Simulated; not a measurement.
## Ta: one change and its effect

System: Ta (8 atoms in the cell).
Method of the first run: DFT r2SCAN, scalar-relativistic, plane waves, PAW, no spin polarisation.

The structure derives from an entry of the Crystallography Open Database. Text and figures count atoms from 1; the logs count them from 0 in places.

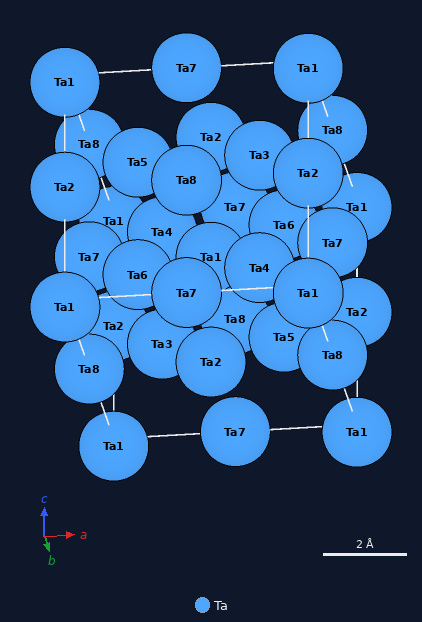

**Figure 1.** The structure (spheres-only view of the cell 2 times as large as that of the calculation, set on its symmetry axes, seen at an oblique angle; atoms are numbered from 1 in the order of the input). An atom can appear more than once, as a periodic image.

### Input file, the first run
```yaml
crystal:
  lattice:
    - [0.0, 4.22, 4.22]
    - [4.22, 0.0, 4.22]
    - [4.22, 4.22, 0.0]
  atoms:
    - { symbol: Ta, position: [0.0, 0.0, -0.0335121697] }
    - { symbol: Ta, position: [0.0, 0.0, 0.5] }
    - { symbol: Ta, position: [0.0, 0.5, 0.0] }
    - { symbol: Ta, position: [0.0, 0.5, 0.5] }
    - { symbol: Ta, position: [0.5, 0.0, 0.0] }
    - { symbol: Ta, position: [0.5, 0.0, 0.5] }
    - { symbol: Ta, position: [0.5, 0.5, 0.0] }
    - { symbol: Ta, position: [0.5, 0.5, 0.5] }
basis:
  ecutwfc: 500
kpoints:
  mp_grid: { grid: [10, 10, 10] }
hamiltonian:
  xc: r2scan
scf:
  occupations: { method: gaussian, width: 0.15 }
output:
  forces: true
  stress: true
  eigenvalues: true
```

Launched with:
```bash
dft run input.yaml --threads 2 --pin off --max-ram 5120MiB --backend cpu --events-out ev --progress --plain --runs-dir out
```

Hardware: 2 threads of Oxide Virtual Turin-like (Zen 5), 32 GiB of memory available, shared host.

### Output, shortened to warnings, some set-up lines, iterations and results (the first run)
```
Basis set: ecut = 500 eV, 3839 PW (Γ), exchange–correlation on 180×180×180 points (64 copies of the dense FFT grid, shifted against one another)
Symmetry: 4 space group operations
k-points: 171 of 1000 (time reversal used)
Initial density: superposition of atomic densities (neutral atoms: chi_scale 0, normalization atom), corrected by the library's trained network
[...]
SCF iter   1: F=—  HF=-79552.330566 eV  |F-HF|=—  |Δ(HF+E_count)|=         —  Δρ=6.88e-3  dr2=2.88e-2  dr2_τ=1.27e-1  ethr=1.77e-3  ⟨swp⟩=5.5  Hψ=42580  notcnv=0
SCF iter   2: F=—  HF=-79552.468008 eV  |F-HF|=—  |Δ(HF+E_count)|=   1.37e-1  Δρ=4.81e-3  dr2=1.62e-2  dr2_τ=2.63e-3  ethr=2.77e-5  ⟨swp⟩=2.0  Hψ=19821  notcnv=0
SCF iter   3: F=—  HF=-79552.478555 eV  |F-HF|=—  |Δ(HF+E_count)|=   1.05e-2  Δρ=4.58e-4  dr2=4.78e-4  dr2_τ=2.02e-4  ethr=1.55e-5  ⟨swp⟩=3.0  Hψ=20517  notcnv=0
SCF iter   4: F=—  HF=-79552.478616 eV  |F-HF|=—  |Δ(HF+E_count)|=   6.07e-5  Δρ=2.92e-4  dr2=5.76e-5  dr2_τ=1.66e-5  ethr=4.59e-7  ⟨swp⟩=2.0  Hψ=13794  notcnv=0
SCF iter   5: F=—  HF=-79552.478803 eV  |F-HF|=—  |Δ(HF+E_count)|=   1.87e-4  Δρ=6.90e-5  dr2=8.83e-6  dr2_τ=1.19e-6  ethr=5.54e-8  ⟨swp⟩=2.0  Hψ=13910  notcnv=0
SCF iter   6: F=—  HF=-79552.478802 eV  |F-HF|=—  |Δ(HF+E_count)|=   5.18e-7  Δρ=2.19e-5  dr2=9.13e-7  dr2_τ=5.42e-8  ethr=8.49e-9  ⟨swp⟩=2.0  Hψ=13477  notcnv=0
SCF iter   7: F=—  HF=-79552.478802 eV  |F-HF|=—  |Δ(HF+E_count)|=   5.58e-8  Δρ=6.58e-6  dr2=1.24e-7  dr2_τ=1.47e-8  ethr=8.78e-10  ⟨swp⟩=2.0  Hψ=13830  notcnv=0
SCF iter   8: F=-79552.478802 eV  HF=-79552.478802 eV  |F-HF|=1.19e-9  |Δ(HF+E_count)|=   1.51e-9  Δρ=1.39e-6  dr2=3.60e-9  dr2_τ=7.31e-10  ethr=9.62e-11  ⟨swp⟩=10.0  …
SCF 1 converged in 8 iterations: F = -79552.478802 eV  dr2 = 3.60e-9
SCF converged after 8 iterations
Free energy (F): -79552.478802 eV
Harris-Foulkes:  -79552.478802 eV  (|F-HF|=1.19e-9)
Internal energy: -79552.377634 eV  (E = F + TS)
E sigma→0 (E₀):  -79552.428218 eV
Entropy (-TS):   -0.101168 eV (-12.646 meV/atom)
Fermi energy:    18.014292 eV
--- Per-component energies (eV) ---
  E_band       = -1026.110373
  E_kinetic    = 2925.952197
  E_local      = -4589.707180  (includes V_loc(G=0)·N_el)
  E_nonlocal   = 114.461363
  E_hartree    = 1582.380480
  E_xc         = -1631.884717
  E_vxc        = -1770.617078  (∫ρ·V_xc dr)
  E_paw        = -67381.252756  (= ΣΔE_a)
  E_vpaw       = -959.805307  (= ΣTr[D̂ρ^β])
  E_aug_tail   = 0.000657  (compensation charges beyond the density's cutoff)
  E_vtau       = 88.843037  (kinetic-family band-sum trace: ∫τ·v_τ [+ j·A + Jᵃ·Aᵃ] dr)
  E_ewald      = -10566.277436
  E_core_change = -6.050242  (= ΣΔE_core)
  E_smearing   = -0.101168  (= −TS)
  E_closure    = -0.000000  (closes the sum)
  Σ components = -79552.478802   (vs F -79552.478802, Δ=0.00e0)
--- Forces (eV/Å), atoms counted from 1 ---
  atom   1  Ta     1.21921331     1.21921331     0.00000000
  atom   2  Ta    -0.86626117    -0.86626117     0.00000000
  atom   3  Ta    -0.28733401    -0.00431146    -0.49878049
  atom   4  Ta    -0.00431146    -0.28733401     0.49878049
  atom   5  Ta    -0.00431146    -0.28733401    -0.49878049
  atom   6  Ta    -0.28733401    -0.00431146     0.49878049
  atom   7  Ta     0.21599127     0.21599127     0.00000000
  atom   8  Ta     0.01435030     0.01435030     0.00000000
  max |Σ_I F_I| component: 2.78e-6 eV/Å
--- Stress (GPa, compression-positive) ---
       -1.145253       0.053109      -0.000000
        0.053109      -1.145253       0.000000
       -0.000000       0.000000      -1.071760
  P = ⅓ Tr σ = -1.1208 GPa (-11.208 kbar)
```

The second run used a changed input.

### The two runs side by side

| quantity | the first run | the second run |
| --- | --- | --- |
| outcome | converged | converged |
| free energy per atom (eV) | −9944.0599 | −9944.0333 |
| energy per atom, smearing taken to zero (eV) | −9944.0535 | −9944.0269 |
| gap on the mesh (eV) | 0.00 | 0.00 |
| pressure (GPa) | −1.12 | −0.45 |
| largest force (eV/Å) | 1.724 | 2.520 |
| SCF iterations | 8 | 8 |
| irreducible k-points | 171 | 171 |
| plane waves at Γ | 3839 | 3839 |
| wall time (shared host) | 44 s | 43 s |

What was changed in the input?

The change (lines with − go, lines with + come):
```diff
-    - { symbol: Ta, position: [0.0, 0.0, -0.0335121697] }
+    - { symbol: Ta, position: [0.0, 0.0, 0.0502682546] }
```

With the same functional and potentials, the second run lies 26.5 meV per atom higher. The pressure goes from −1.12 to −0.45 GPa. The largest force goes from 1.724 to 2.520 eV/Å. The number of SCF iterations is the same.

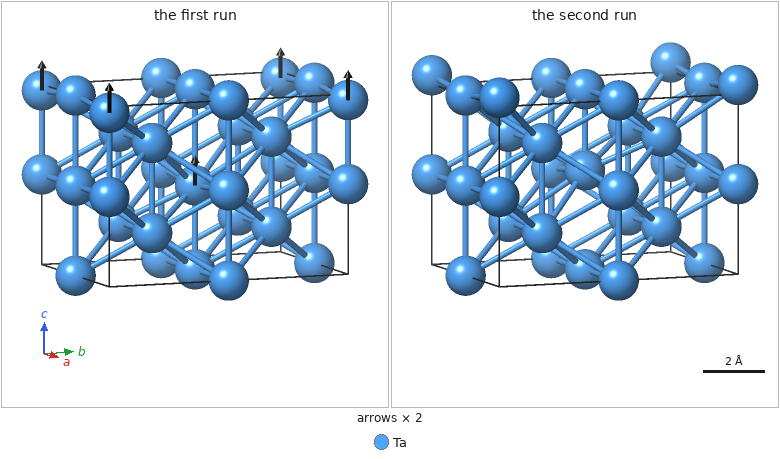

**Figure 2.** The two input geometries at one scale (ball-and-stick view of the cell 2 times as large as that of the calculation, set on its symmetry axes, seen slightly off an axis). The black arrows on the first give the shifts of the atoms relative to the cell, magnified 2 times. The largest move is that of a Ta atom, 0.50 Å. The cell stays as it was. Among the contacts that change: Ta–Ta 2.784 → 3.284 Å, Ta–Ta 3.184 → 2.684 Å, Ta–Ta 2.889 → 3.145 Å, Ta–Ta 3.089 → 2.846 Å.

### Output, shortened to warnings, some set-up lines, iterations and results (the second run)
```
Basis set: ecut = 500 eV, 3839 PW (Γ), exchange–correlation on 180×180×180 points (64 copies of the dense FFT grid, shifted against one another)
Symmetry: 4 space group operations
k-points: 171 of 1000 (time reversal used)
Initial density: superposition of atomic densities (neutral atoms: chi_scale 0, normalization atom), corrected by the library's trained network
[...]
SCF iter   1: F=—  HF=-79552.116835 eV  |F-HF|=—  |Δ(HF+E_count)|=         —  Δρ=7.01e-3  dr2=3.46e-2  dr2_τ=1.28e-1  ethr=1.77e-3  ⟨swp⟩=5.6  Hψ=42889  notcnv=0
SCF iter   2: F=—  HF=-79552.255944 eV  |F-HF|=—  |Δ(HF+E_count)|=   1.39e-1  Δρ=4.91e-3  dr2=1.90e-2  dr2_τ=2.63e-3  ethr=3.32e-5  ⟨swp⟩=2.0  Hψ=19311  notcnv=0
SCF iter   3: F=—  HF=-79552.266187 eV  |F-HF|=—  |Δ(HF+E_count)|=   1.02e-2  Δρ=5.35e-4  dr2=7.73e-4  dr2_τ=2.81e-4  ethr=1.83e-5  ⟨swp⟩=3.0  Hψ=20612  notcnv=0
SCF iter   4: F=—  HF=-79552.266211 eV  |F-HF|=—  |Δ(HF+E_count)|=   2.43e-5  Δρ=3.49e-4  dr2=7.23e-5  dr2_τ=2.58e-5  ethr=7.44e-7  ⟨swp⟩=2.0  Hψ=13801  notcnv=0
SCF iter   5: F=—  HF=-79552.266417 eV  |F-HF|=—  |Δ(HF+E_count)|=   2.06e-4  Δρ=9.01e-5  dr2=1.18e-5  dr2_τ=1.45e-6  ethr=6.95e-8  ⟨swp⟩=2.0  Hψ=13891  notcnv=0
SCF iter   6: F=—  HF=-79552.266418 eV  |F-HF|=—  |Δ(HF+E_count)|=   2.92e-7  Δρ=2.73e-5  dr2=1.34e-6  dr2_τ=1.11e-7  ethr=1.13e-8  ⟨swp⟩=2.0  Hψ=13520  notcnv=0
SCF iter   7: F=—  HF=-79552.266418 eV  |F-HF|=—  |Δ(HF+E_count)|=   6.59e-8  Δρ=8.18e-6  dr2=1.73e-7  dr2_τ=2.15e-8  ethr=1.29e-9  ⟨swp⟩=2.0  Hψ=13896  notcnv=0
SCF iter   8: F=-79552.266418 eV  HF=-79552.266418 eV  |F-HF|=1.43e-9  |Δ(HF+E_count)|=   3.25e-9  Δρ=2.47e-6  dr2=7.42e-9  dr2_τ=2.01e-9  ethr=9.62e-11  ⟨swp⟩=10.1  Hψ=38304 …
SCF 1 converged in 8 iterations: F = -79552.266418 eV  dr2 = 7.42e-9
SCF converged after 8 iterations
Free energy (F): -79552.266418 eV
Harris-Foulkes:  -79552.266418 eV  (|F-HF|=1.43e-9)
Internal energy: -79552.164263 eV  (E = F + TS)
E sigma→0 (E₀):  -79552.215340 eV
Entropy (-TS):   -0.102155 eV (-12.769 meV/atom)
Fermi energy:    18.019088 eV
--- Per-component energies (eV) ---
  E_band       = -1026.129635
  E_kinetic    = 2927.028240
  E_local      = -4614.506036  (includes V_loc(G=0)·N_el)
  E_nonlocal   = 115.167962
  E_hartree    = 1594.199644
  E_xc         = -1632.091931
  E_vxc        = -1771.022022  (∫ρ·V_xc dr)
  E_paw        = -67381.528146  (= ΣΔE_a)
  E_vpaw       = -960.134764  (= ΣTr[D̂ρ^β])
  E_aug_tail   = 0.000655  (compensation charges beyond the density's cutoff)
  E_vtau       = 88.937460  (kinetic-family band-sum trace: ∫τ·v_τ [+ j·A + Jᵃ·Aᵃ] dr)
  E_ewald      = -10554.384407
  E_core_change = -6.050242  (= ΣΔE_core)
  E_smearing   = -0.102155  (= −TS)
  E_closure    = 0.000000  (closes the sum)
  Σ components = -79552.266418   (vs F -79552.266418, Δ=0.00e0)
--- Forces (eV/Å), atoms counted from 1 ---
  atom   1  Ta    -1.78170230    -1.78170230     0.00000000
  atom   2  Ta     1.36377546     1.36377546     0.00000000
  atom   3  Ta     0.39624255    -0.01662635     0.68948664
  atom   4  Ta    -0.01662635     0.39624255    -0.68948664
  atom   5  Ta    -0.01662635     0.39624255     0.68948664
  atom   6  Ta     0.39624255    -0.01662635    -0.68948664
  atom   7  Ta    -0.30780710    -0.30780710     0.00000000
  atom   8  Ta    -0.03350399    -0.03350399     0.00000000
  max |Σ_I F_I| component: 5.52e-6 eV/Å
--- Stress (GPa, compression-positive) ---
       -0.498854       0.106652       0.000000
        0.106652      -0.498854       0.000000
        0.000000       0.000000      -0.349908
  P = ⅓ Tr σ = -0.4492 GPa (-4.492 kbar)
```

For both runs: Spin–orbit coupling is left out, which matters for Ta.
